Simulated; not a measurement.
Consider CdCO₃.

```
CELL_PARAMETERS angstrom
4.89828 0.00000 0.00000
-2.44914 4.24203 0.00000
0.00000 0.00000 14.60754
ATOMIC_POSITIONS crystal
Cd 0.33333 0.66667 0.16667
Cd 0.00000 0.00000 0.50000
Cd 0.66667 0.33333 0.83333
Cd 0.00000 0.00000 0.00000
Cd 0.66667 0.33333 0.33333
Cd 0.33333 0.66667 0.66667
C 0.66667 0.33333 0.08333
C 0.33333 0.66667 0.41667
C 0.00000 0.00000 0.75000
C 0.00000 0.00000 0.25000
C 0.66667 0.33333 0.58333
C 0.33333 0.66667 0.91667
O 0.92668 0.33333 0.08333
O 0.59335 0.66667 0.41667
O 0.26001 0.00000 0.75000
O 0.66667 0.59335 0.08333
O 0.33333 0.92668 0.41667
O 0.00000 0.26001 0.75000
O 0.40665 0.07332 0.08333
O 0.07332 0.40665 0.41667
O 0.73999 0.73999 0.75000
O 0.73999 0.00000 0.25000
O 0.40665 0.33333 0.58333
O 0.07332 0.66667 0.91667
O 0.00000 0.73999 0.25000
O 0.66667 0.07332 0.58333
O 0.33333 0.40665 0.91667
O 0.26001 0.26001 0.25000
O 0.92668 0.59335 0.58333
O 0.59335 0.92668 0.91667
```

Space group R-3c; changed on purpose from its base cell (volume × 0.88, shape and atoms relaxed); computed pressure about 16 GPa in this cell.

Theory: DFT r2SCAN, scalar-relativistic, plane waves, PAW.

**Predict the valence pseudo-density and electron localisation function between the atoms.**

C–O (1.27 Å): the density is about 2.9 e/Å³ at the midpoint; the ELF peaks at about 0.85 between the atoms (inside overlapping PAW spheres, so only a guide), as expected for a shared but strongly polarised pair.

**Does the calculation make it a metal, or give it a gap?**

It is gapped, with a Kohn–Sham gap of 4.1 eV on the k-point mesh, an upper bound to the gap of this method.

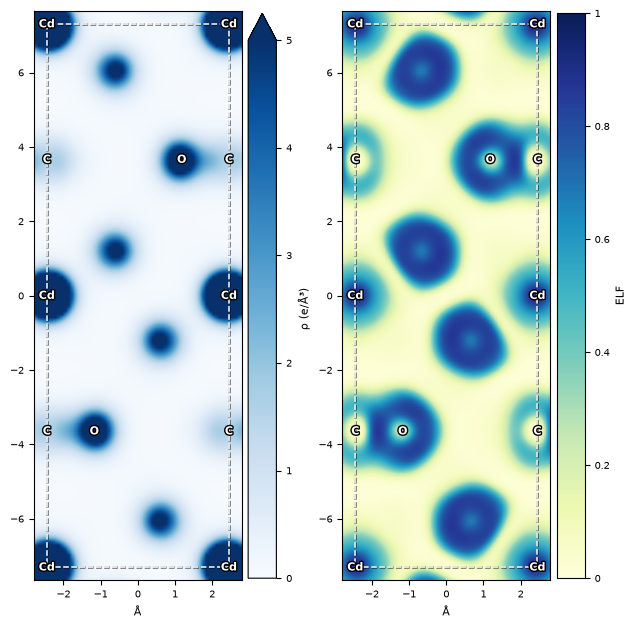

Computed valence pseudo-density and electron localisation function on the (010) plane of the conventional cell, in this order. Atoms just off the plane (O, 0.3 Å away) can leave unmarked features too.

Core electrons are frozen (PAW), and the valence fields are smoothed inside the atomic spheres.

A run of the r2SCAN fixed-volume relaxation behind this (10 atoms in its input) took 48 s (wall time) on 4 threads of AMD EPYC (Zen 3), with a peak memory of 0.97 GiB. The command was `dft run input.yaml --threads 4 --pin off --max-ram 10240MiB --backend cpu --events-out ev --progress --plain --runs-dir out`. The host was shared, so the time is rough. The program was a development build.
